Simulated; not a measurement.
**Nudged elastic band, with input and output: AgSn4O8 (charge +1) (part 2 of 2)**

The same run, continued: AgSn4O8 (defect cell, 13 atoms in the cell, total charge +1); DFT PBE, scalar-relativistic, plane waves, PAW, no spin polarisation; cutoff 420 eV, 3×3×3 k-mesh, Gaussian smearing of 0.02 eV. The structure derives from a Materials Project entry. It belongs to a series of runs on one base structure; here: climbing-image band for the jump of Ag by 1.58 A.

Geometry of the input (Å; fractional positions):
```
-4.8265  0.0000  3.2382
4.8265  0.0000  3.2382
0.0000  4.8284  -3.2382
Sn 0.2333  0.7805  0.5220
Sn 0.7575  0.2124  0.4780
Sn 0.0355  0.0150  0.0448
Sn 0.4692  0.4917  -0.0448
O  0.0456  0.3328  0.3394
O  0.4321  0.7925  0.2581
O  0.9163  0.7582  0.2150
O  0.4559  0.2143  0.1399
O  0.5733  0.8170  0.8600
O  0.0422  0.2024  0.7850
O  1.0333  0.6751  0.7419
O  0.4924  0.2072  0.6607
Ag 0.6214  0.6225  0.4999
```

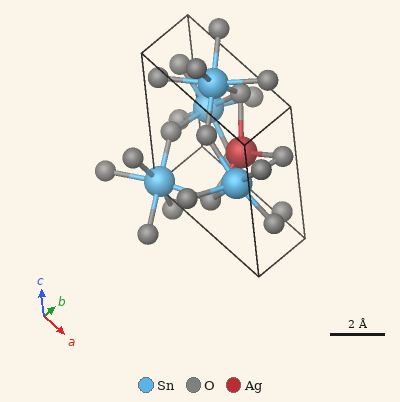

*The input geometry (ball-and-stick view of the cell of the calculation, seen slightly off an axis; bonded neighbours outside the cell are drawn too).*

```
SCF converged after 7 iterations
Free energy (F): -36234.861835 eV
Harris-Foulkes:  -36234.861835 eV  (|F-HF|=1.58e-8)
Internal energy: -36234.861835 eV  (E = F + TS)
E sigma→0 (E₀):  -36234.861835 eV
Entropy (-TS):   -0.000000 eV (-0.000 meV/atom)
Fermi energy:    12.654299 eV
--- Per-component energies (eV) ---
  E_band       = -377.281249
  E_kinetic    = 2683.160491
  E_local      = -7976.873560  (includes V_loc(G=0)·N_el)
  E_nonlocal   = 349.006299
  E_hartree    = 4054.514202
  E_xc         = -2287.082017
  E_vxc        = -1352.966189  (∫ρ·V_xc dr)
  E_paw        = -21757.228858  (= ΣΔE_a)
  E_vpaw       = -2188.664139  (= ΣTr[D̂ρ^β])
  E_aug_tail   = 0.019598  (compensation charges beyond the density's cutoff)
  E_ewald      = -11300.377990
  E_smearing   = -0.000000  (= −TS)
  E_closure    = 0.000000  (closes the sum)
  E_deformation_potential = 19.475836  (in the stress; not in F)
  Σ components = -36234.861835   (vs F -36234.861835, Δ=0.00e0)
--- Forces (eV/Å), atoms counted from 1 ---
  atom   1  Sn    -0.00629856     0.01736956    -0.00000009
  atom   2  Sn     0.00594705    -0.01792489     0.00000005
  atom   3  Sn     0.00009825     0.00012832    -0.00054430
  atom   4  Sn     0.00009834     0.00012837     0.00054431
  atom   5  O      0.01393757     0.00312895     0.00702544
  atom   6  O      0.01393779     0.00312928    -0.00702532
  atom   7  O      0.00190457    -0.01459286     0.00000014
  atom   8  O     -0.00581136     0.00950764    -0.00000001
  atom   9  O      0.00608280    -0.01001210     0.00000005
  atom  10  O     -0.00242184     0.01507422     0.00000015
  atom  11  O     -0.01387457    -0.00310554    -0.00678537
  atom  12  O     -0.01387466    -0.00310569     0.00678507
  atom  13  Ag     0.00027430     0.00027542     0.00000004
  max |Σ_I F_I| component: 6.84e-7 eV/Å
--- Band table (eV; the first three rows and the last of 14) ---
  k-point 0: bands = ["-78.1821", "-41.8172", "-41.7713", "-41.6614", "-9.8333", "-9.6261", "-9.4122", "-9.1733", "-9.1643", "-9.1362", "-8.9440", "-8.9278", "-8.8664", "-8.8464", "-8.8420", "-8.8404", "-8.8144", "-8.7995", "-8.7364", "-8.7325", "-8.7299", "-8.6926", "-8.6861", "-8.6609", "-7.6237", "-6.0302", "-5.9092", "-5.7574", "-5.6518", "-4.9397", "-4.6872", "-4.4501", "3.0699", "3.2818", "3.2932", "5.8010", "6.1965", "7.1102", "7.1347", "7.1449", "7.2592", "7.9205", "8.0147", "8.0699", "8.5637", "8.6761", "8.7508", "8.9235", "8.9719", "9.1724", "9.3503", "9.7879", "9.9453", "10.0602", "10.1257", "10.2028", "10.2096", "10.3157", "10.4128", "11.5252", "11.7738", "12.7182", "15.1439", "15.5941", "16.6227", "16.6280", "16.7838", "18.1087", "18.2267", "19.9869", "20.5204", "21.4264", "21.4292", "21.5826"]
  k-point 1: bands = ["-78.1821", "-41.8173", "-41.7713", "-41.6614", "-9.7902", "-9.6218", "-9.5601", "-9.2995", "-8.9880", "-8.9609", "-8.9554", "-8.9356", "-8.8865", "-8.8646", "-8.8415", "-8.8204", "-8.7998", "-8.7879", "-8.7416", "-8.7363", "-8.7211", "-8.6930", "-8.6827", "-8.6725", "-7.2924", "-6.4881", "-6.3094", "-6.0465", "-5.3751", "-4.6708", "-4.5890", "-4.4869", "3.7006", "3.8451", "3.9773", "5.5531", "5.8384", "5.9991", "6.5841", "6.9413", "7.0021", "7.5183", "7.8730", "8.1484", "8.2829", "8.4648", "8.6896", "9.0718", "9.3467", "9.4803", "9.5251", "9.6241", "9.7607", "9.8739", "9.8831", "10.1752", "10.1762", "10.2787", "10.5393", "11.7326", "12.2205", "13.6628", "15.6128", "15.9044", "16.2414", "16.9545", "17.5189", "18.1997", "18.7806", "20.4412", "20.7457", "20.9636", "21.3677", "21.6756"]
  k-point 2: bands = ["-78.1821", "-41.8172", "-41.7713", "-41.6614", "-9.6757", "-9.5020", "-9.4769", "-9.2961", "-9.1709", "-9.1053", "-9.0218", "-8.9911", "-8.8902", "-8.8475", "-8.8394", "-8.8374", "-8.8086", "-8.7935", "-8.7656", "-8.7335", "-8.7234", "-8.7076", "-8.6980", "-8.6775", "-7.2918", "-6.3505", "-5.8959", "-5.6487", "-5.6261", "-5.1396", "-4.7019", "-4.5081", "3.3947", "3.8518", "4.1388", "5.9947", "6.3839", "6.6920", "6.7165", "7.0298", "7.2155", "7.3880", "7.7050", "7.7878", "8.0260", "8.1889", "8.2810", "8.7030", "9.1613", "9.2129", "9.4756", "9.5800", "9.7759", "9.9737", "10.0402", "10.1134", "10.1916", "10.2939", "10.3403", "11.7111", "12.4476", "13.8128", "15.3963", "15.9242", "16.4637", "17.2524", "17.6034", "18.3752", "19.1541", "19.8013", "20.3089", "20.6091", "21.2244", "21.9358"]
  k-point 13: bands = ["-78.1821", "-41.8172", "-41.7713", "-41.6614", "-9.7343", "-9.5592", "-9.5570", "-9.3880", "-9.1558", "-8.9702", "-8.9564", "-8.9322", "-8.8803", "-8.8514", "-8.8408", "-8.8200", "-8.8170", "-8.7864", "-8.7417", "-8.7345", "-8.7253", "-8.6967", "-8.6866", "-8.6617", "-6.8814", "-6.2625", "-6.0781", "-6.0658", "-5.9066", "-4.9736", "-4.6898", "-4.5028", "3.6530", "4.2533", "4.5907", "5.5754", "6.3016", "6.3980", "6.5052", "6.8644", "7.1187", "7.5155", "7.6161", "7.7162", "8.1234", "8.6090", "8.7281", "8.8632", "8.9330", "9.1822", "9.1962", "9.2947", "9.5218", "9.8452", "9.8714", "10.0564", "10.1662", "10.3198", "10.4338", "11.6526", "12.1421", "14.5828", "15.2367", "15.9803", "16.6034", "16.8991", "18.3839", "18.4168", "18.9137", "20.1801", "20.8849", "21.0393", "21.4787", "21.8931"]
this run last wrote the band of iteration 4 to [file]
--- NEB band (7 images, 4 band iterations, 192 SCF iterations) ---
  forward barrier  = 0.177155 eV
  backward barrier = 0.177155 eV
  lagrangian_above_aufbau_ev (what the smearing adds, to first order; not taken off the barriers): saddle image -0.000000 eV, end points -0.000000 and -0.000000 eV
  climbing image's point = of an order that was not read
  energies are F+E_penalty+E_count in eV, relative to image 0
  image     s (Å)  Δ vs image 0  max|band force component| (eV/Å)
      0    0.0000      0.000000                                 —
      1    0.3475      0.044878                          3.843e-2
      2    0.6950      0.131653                          2.586e-2
  *   3    1.0425      0.177155                          1.792e-2
      4    1.3899      0.131653                          2.586e-2
      5    1.7374      0.044878                          3.843e-2
      6    2.0849      0.000000                                 —
  climbing-image geometry (image 3):
  cell:  # Å, volume = 150.9258 Å³
    - [-4.8265175878, 0.0, 3.2381666811]
    - [4.8265175878, 0.0, 3.2381666811]
    - [0.0, 4.8283675482, -3.2381666811]
  atoms:
    - { symbol: Sn, position: [0.2313377449159284, 0.7930865960074758, 0.524424336044329] }
    - { symbol: Sn, position: [0.767620064159111, 0.20795682422185496, 0.47557689020818833] }
    - { symbol: Sn, position: [-0.0005190773599871062, 0.0005206099829710974, -3.2064834903071623e-6] }
    - { symbol: Sn, position: [0.49947618399811894, 0.5005158693779673, -3.2062339944557204e-6] }
    - { symbol: O, position: [0.0008853439194354551, 0.3298394022126628, 0.2899248442151272] }
    - { symbol: O, position: [0.46008544264468587, 0.7890394963837979, 0.28992484143473884] }
    - { symbol: O, position: [0.9347989007134988, 0.7910820982262978, 0.225880998974583] }
    - { symbol: O, position: [0.44087144426377145, 0.19314252788566966, 0.13401397297993245] }
    - { symbol: O, position: [0.558089794742102, 0.8078824082109951, 0.8659722027077673] }
    - { symbol: O, position: [0.06415430726112858, 0.20995786622645063, 0.7741121748699576] }
    - { symbol: O, position: [0.9980709504523102, 0.6711984608487599, 0.7100733561366193] }
    - { symbol: O, position: [0.5388749043894939, 0.21200241045070015, 0.7100733623769576] }
    - { symbol: Ag, position: [0.4994753169004023, 0.5005110713643965, 0.4999863950692841] }
```

The last band as extended XYZ (Å, eV, eV/Å)
```
13
Lattice="-4.8265 0.0000 3.2382 4.8265 0.0000 3.2382 0.0000 4.8284 -3.2382" Properties=species:S:1:pos:R:3:forces:R:3 image=0 energy=-36235.03899
Sn    2.6410    2.5204    1.5927   -0.0048   0.0018  -0.0006
Sn   -2.6310    2.3082    1.5928    0.0080  -0.0019  -0.0027
Sn   -0.0985    0.2163    0.0185   -0.0040  -0.0056   0.0001
Sn    0.1085   -0.2161    3.2567    0.0030   0.0039  -0.0024
O     1.3863    1.6387    0.1261   -0.0031  -0.0007   0.0009
O     1.7393    1.2460    3.1299    0.0025  -0.0006   0.0002
O    -0.7632    1.0380    4.7261   -0.0033  -0.0010  -0.0024
O    -1.1662    0.6757    1.7172    0.0031   0.0001  -0.0011
O     1.1758    4.1525    1.7172   -0.0016   0.0015   0.0000
O     0.7731    3.7903   -1.7502    0.0033   0.0023  -0.0030
O    -1.7287    3.5821    3.1299   -0.0032   0.0006  -0.0011
O    -1.3764    3.1899    0.1262    0.0022  -0.0011  -0.0001
Ag    0.0053    2.4139    2.4090   -0.0022   0.0008   0.0122
13
Lattice="-4.8265 0.0000 3.2382 4.8265 0.0000 3.2382 0.0000 4.8284 -3.2382" Properties=species:S:1:pos:R:3:forces:R:3 image=1 energy=-36234.99411
Sn    2.6822    2.5302    1.5958   -0.0395   0.0227  -0.0153
Sn   -2.6722    2.2982    1.5958    0.0394  -0.0230  -0.0156
Sn   -0.0610    0.1488    0.0164   -0.0394   0.0304  -0.0226
Sn    0.0711   -0.1488    3.2545    0.0394  -0.0302  -0.0213
O     1.4554    1.5576    0.1385   -0.0432   0.0483  -0.0342
O     1.6928    1.2865    3.1172    0.0478  -0.0291  -0.0250
O    -0.7212    1.0712    4.7654   -0.0042  -0.0276  -0.0038
O    -1.1853    0.6562    1.6823   -0.0021  -0.0007   0.0154
O     1.1953    4.1721    1.6823    0.0023   0.0003   0.0154
O     0.7313    3.7571   -1.7110    0.0038   0.0279  -0.0039
O    -1.6827    3.5419    3.1171   -0.0479   0.0290  -0.0247
O    -1.4453    3.2708    0.1385    0.0433  -0.0483  -0.0342
Ag    0.0050    2.4141    2.1513    0.0002   0.0002   0.1699
13
Lattice="-4.8265 0.0000 3.2382 4.8265 0.0000 3.2382 0.0000 4.8284 -3.2382" Properties=species:S:1:pos:R:3:forces:R:3 image=2 energy=-36234.90734
Sn    2.7033    2.5317    1.6034   -0.0167   0.0190  -0.0245
Sn   -2.6933    2.2966    1.6035    0.0164  -0.0195  -0.0248
Sn   -0.0258    0.0756    0.0111   -0.0277   0.0460  -0.0115
Sn    0.0358   -0.0756    3.2493    0.0279  -0.0457  -0.0103
O     1.5260    1.4745    0.1349   -0.0322   0.0514  -0.0172
O     1.6410    1.3378    3.1098    0.0511  -0.0386  -0.0272
O    -0.7010    1.0855    4.8126   -0.0026  -0.0191  -0.0169
O    -1.1938    0.6483    1.6508   -0.0063   0.0065   0.0085
O     1.2038    4.1800    1.6508    0.0065  -0.0070   0.0085
O     0.7111    3.7428   -1.6638    0.0021   0.0196  -0.0169
O    -1.6309    3.4906    3.1097   -0.0512   0.0386  -0.0270
O    -1.5160    3.3538    0.1349    0.0324  -0.0513  -0.0173
Ag    0.0050    2.4141    1.8892    0.0003   0.0002   0.1766
13
Lattice="-4.8265 0.0000 3.2382 4.8265 0.0000 3.2382 0.0000 4.8284 -3.2382" Properties=species:S:1:pos:R:3:forces:R:3 image=3 energy=-36234.86184
Sn    2.7113    2.5321    1.6191   -0.0063   0.0174   0.0000
Sn   -2.7012    2.2963    1.6191    0.0059  -0.0179   0.0000
Sn    0.0050    0.0000    0.0000    0.0001   0.0001  -0.0005
Sn    0.0050    0.0000    3.2382    0.0001   0.0001   0.0005
O     1.5877    1.3999    0.1321    0.0139   0.0031   0.0070
O     1.5877    1.3999    3.1061    0.0139   0.0031  -0.0070
O    -0.6937    1.0906    4.8572    0.0019  -0.0146   0.0000
O    -1.1957    0.6471    1.6191   -0.0058   0.0095   0.0000
O     1.2056    4.1812    1.6191    0.0061  -0.0100   0.0000
O     0.7037    3.7377   -1.6191   -0.0024   0.0151   0.0000
O    -1.5777    3.4285    3.1060   -0.0139  -0.0031  -0.0068
O    -1.5777    3.4285    0.1321   -0.0139  -0.0031   0.0068
Ag    0.0050    2.4141    1.6191    0.0003   0.0003   0.0000
13
Lattice="-4.8265 0.0000 3.2382 4.8265 0.0000 3.2382 0.0000 4.8284 -3.2382" Properties=species:S:1:pos:R:3:forces:R:3 image=4 energy=-36234.90734
Sn    2.7033    2.5317    1.6347   -0.0167   0.0190   0.0245
Sn   -2.6933    2.2966    1.6347    0.0164  -0.0195   0.0248
Sn    0.0358   -0.0756   -0.0111    0.0279  -0.0457   0.0103
Sn   -0.0258    0.0756    3.2270   -0.0277   0.0460   0.0115
O     1.6410    1.3378    0.1284    0.0511  -0.0386   0.0272
O     1.5260    1.4745    3.1033   -0.0322   0.0514   0.0172
O    -0.7010    1.0855    4.9019   -0.0026  -0.0191   0.0169
O    -1.1938    0.6483    1.5874   -0.0063   0.0065  -0.0085
O     1.2038    4.1800    1.5874    0.0065  -0.0070  -0.0085
O     0.7111    3.7428   -1.5744    0.0021   0.0196   0.0169
O    -1.5160    3.3538    3.1033    0.0324  -0.0513   0.0173
O    -1.6309    3.4906    0.1284   -0.0512   0.0386   0.0270
Ag    0.0050    2.4141    1.3490    0.0003   0.0002  -0.1766
13
Lattice="-4.8265 0.0000 3.2382 4.8265 0.0000 3.2382 0.0000 4.8284 -3.2382" Properties=species:S:1:pos:R:3:forces:R:3 image=5 energy=-36234.99411
Sn    2.6822    2.5302    1.6424   -0.0395   0.0227   0.0153
Sn   -2.6722    2.2982    1.6424    0.0394  -0.0230   0.0156
Sn    0.0711   -0.1488   -0.0164    0.0394  -0.0302   0.0213
Sn   -0.0610    0.1488    3.2218   -0.0394   0.0304   0.0226
O     1.6928    1.2865    0.1210    0.0478  -0.0291   0.0250
O     1.4554    1.5576    3.0996   -0.0432   0.0483   0.0342
O    -0.7212    1.0712    4.9491   -0.0042  -0.0276   0.0038
O    -1.1853    0.6562    1.5559   -0.0021  -0.0007  -0.0154
O     1.1953    4.1721    1.5559    0.0023   0.0003  -0.0154
O     0.7313    3.7571   -1.5272    0.0038   0.0279   0.0039
O    -1.4453    3.2708    3.0996    0.0433  -0.0483   0.0342
O    -1.6827    3.5419    0.1210   -0.0479   0.0290   0.0247
Ag    0.0050    2.4141    1.0869    0.0002   0.0002  -0.1699
13
Lattice="-4.8265 0.0000 3.2382 4.8265 0.0000 3.2382 0.0000 4.8284 -3.2382" Properties=species:S:1:pos:R:3:forces:R:3 image=6 energy=-36235.03899
Sn    2.6410    2.5204    1.6455   -0.0048   0.0018   0.0006
Sn   -2.6310    2.3082    1.6454    0.0080  -0.0019   0.0027
Sn    0.1085   -0.2161   -0.0186    0.0030   0.0039   0.0024
Sn   -0.0985    0.2163    3.2197   -0.0040  -0.0056  -0.0001
O     1.7393    1.2460    0.1083    0.0025  -0.0006  -0.0002
O     1.3863    1.6387    3.1121   -0.0031  -0.0007  -0.0009
O    -0.7632    1.0380    4.9884   -0.0033  -0.0010   0.0024
O    -1.1662    0.6757    1.5210    0.0031   0.0001   0.0011
O     1.1758    4.1525    1.5210   -0.0016   0.0015   0.0000
O     0.7731    3.7903   -1.4880    0.0033   0.0023   0.0030
O    -1.3764    3.1899    3.1120    0.0023  -0.0011   0.0001
O    -1.7287    3.5821    0.1083   -0.0032   0.0006   0.0011
Ag    0.0053    2.4139    0.8291   -0.0022   0.0008  -0.0122
```

Results in brief

- outcome: converged
- highest image above the start: 0.177 eV
- highest image above the end: 0.177 eV
- electrons treated: 122
- hardware: 4 threads of Arm Neoverse V2, 24 GiB of memory available, shared host
- wall time: 2.2 min (CPU time 5.7 min)
- peak memory: 1.2 GiB

Notes

The order of the saddle point was not checked.
